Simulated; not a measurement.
**Zn2SeS: 6 runs along one coordinate**

System: Zn2SeS (R3m, 4 atoms in the cell).
Method: Kohn-Sham DFT of a periodic cell, r2SCAN, built-in PAW, no spin polarisation.

The 6 runs differ only in the geometry, by an even scaling of the cell at fixed fractional positions. The structure derives from a Materials Project entry.

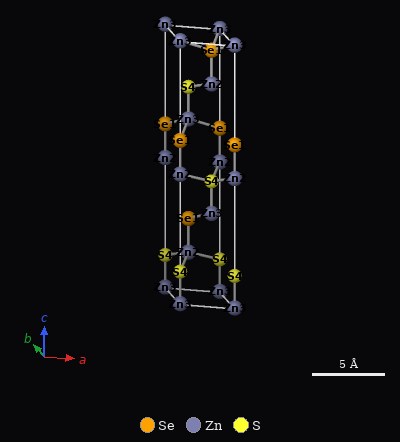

Figure 1. The structure of run 4 (ball-and-stick view of the cell 3 times as large as that of the calculation, set on its symmetry axes, seen at an oblique angle; atoms are numbered from 1 in the order of the input). An atom can appear more than once, as a periodic image.

**Input of run 4**
```yaml
crystal:
  lattice:
    - [1.9666887508, 1.1354682796, 6.4259302378]
    - [-1.9666887508, 1.1354682796, 6.4259302378]
    - [0.0, -2.2709365594, 6.4259302378]
  atoms:
    - { symbol: Se, position: [0.62452694, 0.62452694, 0.62452694] }
    - { symbol: Zn, position: [0.49637739, 0.49637739, 0.49637739] }
    - { symbol: Zn, position: [0.00374386, 0.00374386, 0.00374386] }
    - { symbol: S, position: [0.12535081, 0.12535081, 0.12535081] }
hamiltonian:
  xc: r2scan
  pseudopotentials: { kind: paw }
kpoints:
  mp_grid: { grid: [8, 8, 8] }
scf:
  occupations: { method: fermi_dirac, width: 0.05 }
output:
  forces: true
  stress: true
  eigenvalues: true
```

Command:
```bash
dft run input.yaml --threads 2 --pin off --max-ram 5632MiB --backend cpu --events-out ev --progress --plain --runs-dir out
```

Lattice vectors (Å) and fractional positions of run 4:
```
   1.966689    1.135468    6.425930
  -1.966689    1.135468    6.425930
   0.000000   -2.270937    6.425930
Se  0.624527  0.624527  0.624527
Zn  0.496377  0.496377  0.496377
Zn  0.003744  0.003744  0.003744
S   0.125351  0.125351  0.125351
```

Run 3 differs from it as follows:
```diff
-    - [1.9666887508, 1.1354682796, 6.4259302378]
-    - [-1.9666887508, 1.1354682796, 6.4259302378]
-    - [0.0, -2.2709365594, 6.4259302378]
+    - [1.9406368256, 1.1204271936, 6.3408085563]
+    - [-1.9406368256, 1.1204271936, 6.3408085563]
+    - [0.0, -2.2408543874, 6.3408085563]
```

**Results, with one run withheld**

| run | volume per atom (Å³) | free energy per atom, from the lowest run given (meV) | pressure (GPa) | gap on the mesh (eV) |
| --- | --- | --- | --- | --- |
| 1 | 19.837 | 17.73 | 5.14 | 2.30 |
| 2 | 20.259 | 6.72 | 3.25 | 2.21 |
| 3 | 20.681 | ? | ? | ? |
| 4 | 21.525 | 0.00 | −1.31 | 1.96 |
| 5 | 21.947 | 5.09 | −2.53 | 1.88 |
| 6 | 22.369 | 13.23 | −3.63 | 1.80 |

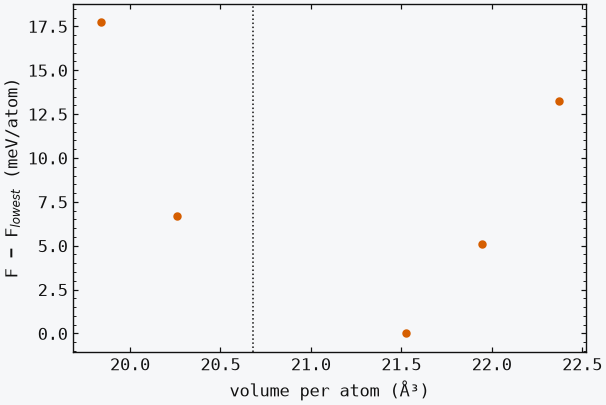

Figure 2. Free energy per atom of the runs given; the dotted line marks run 3.

What should run 3 give?

A cubic polynomial in V^(−2/3) (the Birch–Murnaghan form), fitted to the 5 runs given, misses them by under 0.01 meV per atom. With x = V^(−2/3) − 0.13076 Å⁻², it reads F = −1.6805 − 157.05 x + 6.1906e+05 x² + 9.1294e+05 x³ (meV per atom). At run 3 it gives 0.41 meV per atom, and the run itself gives 0.41. The slope of the fit gives a pressure −dF/dV of 1.57 GPa there, and the run prints 1.57 GPa. The fit has its minimum at 21.118 Å³ per atom, where V d²F/dV² gives 71.6 GPa. Cell shape and fractional positions are held, so this is the stiffness under even scaling; the relaxed bulk modulus wasn't computed. The gap on the mesh goes, without turning, from 2.30 eV in run 1 to 1.80 eV in run 6; run 3 has 2.13 eV. These are gaps of this functional on this mesh, which can miss the band edges; they aren't the measured gap.

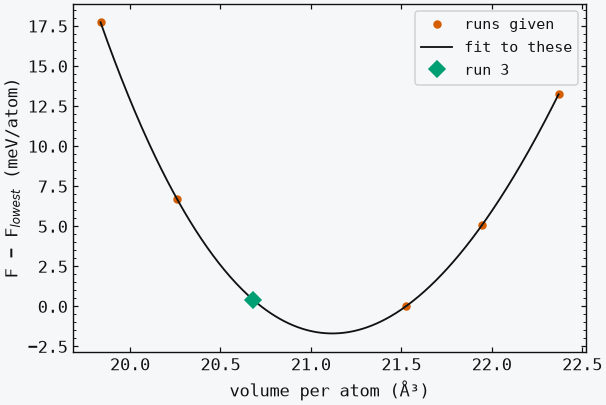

Figure 3. The fit and the withheld run.

**Output, shortened to warnings, some set-up lines, iterations and results (run 3)**
```
Basis set: ecut = 500 eV, 2123 PW (Γ), FFT grids on a1−a3, a2−a3, a3, exchange–correlation on 120×120×200 points (64 copies of the dense FFT grid, shifted against one another)
Symmetry: 6 space group operations
k-points: 65 of 512 (time reversal used)
Initial density: superposition of atomic densities (neutral atoms: chi_scale 0, normalization atom), corrected by the library's trained network
[...]
SCF iter   1: F=—  HF=-13038.894247 eV  |F-HF|=—  |Δ(HF+E_count)|=         —  Δρ=1.49e-2  dr2=9.06e-2  dr2_τ=1.31e-2  ethr=1.77e-3  ⟨swp⟩=6.0  Hψ=8577  notcnv=0
SCF iter   2: F=—  HF=-13038.892985 eV  |F-HF|=—  |Δ(HF+E_count)|=   1.26e-3  Δρ=2.16e-3  dr2=3.26e-3  dr2_τ=4.61e-4  ethr=1.97e-4  ⟨swp⟩=2.2  Hψ=3663  notcnv=0  defer=63
SCF iter   3: F=—  HF=-13038.890134 eV  |F-HF|=—  |Δ(HF+E_count)|=   2.85e-3  Δρ=3.15e-3  dr2=4.12e-3  dr2_τ=2.50e-5  ethr=7.09e-6  ⟨swp⟩=2.0  Hψ=3053  notcnv=0  defer=63
SCF iter   4: F=—  HF=-13038.889757 eV  |F-HF|=—  |Δ(HF+E_count)|=   3.76e-4  Δρ=8.50e-4  dr2=3.95e-4  dr2_τ=6.63e-6  ethr=7.09e-6  ⟨swp⟩=2.0  Hψ=3251  notcnv=0  defer=63
SCF iter   5: F=—  HF=-13038.889716 eV  |F-HF|=—  |Δ(HF+E_count)|=   4.17e-5  Δρ=1.81e-4  dr2=2.60e-5  dr2_τ=7.78e-7  ethr=8.59e-7  ⟨swp⟩=2.0  Hψ=3252  notcnv=0  defer=63
SCF iter   6: F=—  HF=-13038.889730 eV  |F-HF|=—  |Δ(HF+E_count)|=   1.46e-5  Δρ=9.76e-5  dr2=7.32e-6  dr2_τ=1.52e-7  ethr=5.65e-8  ⟨swp⟩=2.0  Hψ=2773  notcnv=0  defer=63
SCF iter   7: F=—  HF=-13038.889730 eV  |F-HF|=—  |Δ(HF+E_count)|=   4.70e-7  Δρ=4.39e-5  dr2=1.52e-6  dr2_τ=2.53e-8  ethr=1.59e-8  ⟨swp⟩=2.0  Hψ=2797  notcnv=0  defer=63
SCF iter   8: F=—  HF=-13038.889730 eV  |F-HF|=—  |Δ(HF+E_count)|=   2.34e-7  Δρ=1.32e-5  dr2=1.57e-7  dr2_τ=3.01e-9  ethr=3.31e-9  ⟨swp⟩=2.0  Hψ=2810  notcnv=0  defer=63
SCF iter   9: F=-13038.889730 eV  HF=-13038.889730 eV  |F-HF|=6.70e-9  |Δ(HF+E_count)|=   1.72e-7  Δρ=5.86e-6  dr2=2.30e-8  dr2_τ=2.11e-10  ethr=2.17e-10  ⟨swp⟩=9.1  Hψ=8453  …
SCF 1 converged in 9 iterations: F = -13038.889730 eV  dr2 = 2.30e-8
SCF converged after 9 iterations
Free energy (F): -13038.889730 eV
Harris-Foulkes:  -13038.889730 eV  (|F-HF|=6.70e-9)
Internal energy: -13038.889730 eV  (E = F + TS)
E sigma→0 (E₀):  -13038.889730 eV
Fermi energy:    7.646998 eV
--- Per-component energies (eV) ---
  E_band       = -390.399949
  E_kinetic    = 488.145433
  E_local      = -6621.673566  (includes V_loc(G=0)·N_el)
  E_nonlocal   = 669.046030
  E_hartree    = 2992.991832
  E_xc         = -438.673619
  E_vxc        = -308.422061  (∫ρ·V_xc dr)
  E_paw        = -6234.731273  (= ΣΔE_a)
  E_vpaw       = -618.926955  (= ΣTr[D̂ρ^β])
  E_aug_tail   = -0.000295  (compensation charges beyond the density's cutoff)
  E_vtau       = 15.443586  (kinetic-family band-sum trace: ∫τ·v_τ [+ j·A + Jᵃ·Aᵃ] dr)
  E_ewald      = -3891.754497
  E_core_change = -2.239774  (= ΣΔE_core)
  E_smearing   = -0.000000  (= −TS)
  E_closure    = 0.000000  (closes the sum)
  Σ components = -13038.889730   (vs F -13038.889730, Δ=0.00e0)
--- Forces (eV/Å), atoms counted from 1 ---
  atom   1  Se    -0.00000000     0.00000000    -0.03522219
  atom   2  Zn     0.00000000     0.00000000    -0.00581262
  atom   3  Zn     0.00000000    -0.00000000     0.00942877
  atom   4  S     -0.00000000    -0.00000000     0.03159930
  max |Σ_I F_I| component: 6.73e-6 eV/Å
--- Stress (GPa, compression-positive) ---
        1.550918       0.000000       0.000000
        0.000000       1.550918      -0.000000
        0.000000      -0.000000       1.597758
  P = ⅓ Tr σ = 1.5665 GPa (15.665 kbar)
```

Cost: 6 timed runs behind this (r2SCAN single point; inputs of 4 atoms) needed 14 to 18 s of wall time each (median 17 s), on 2 threads of AMD EPYC 7R43 (Zen 3). The hosts were shared, so the times are rough. The program was a development build.
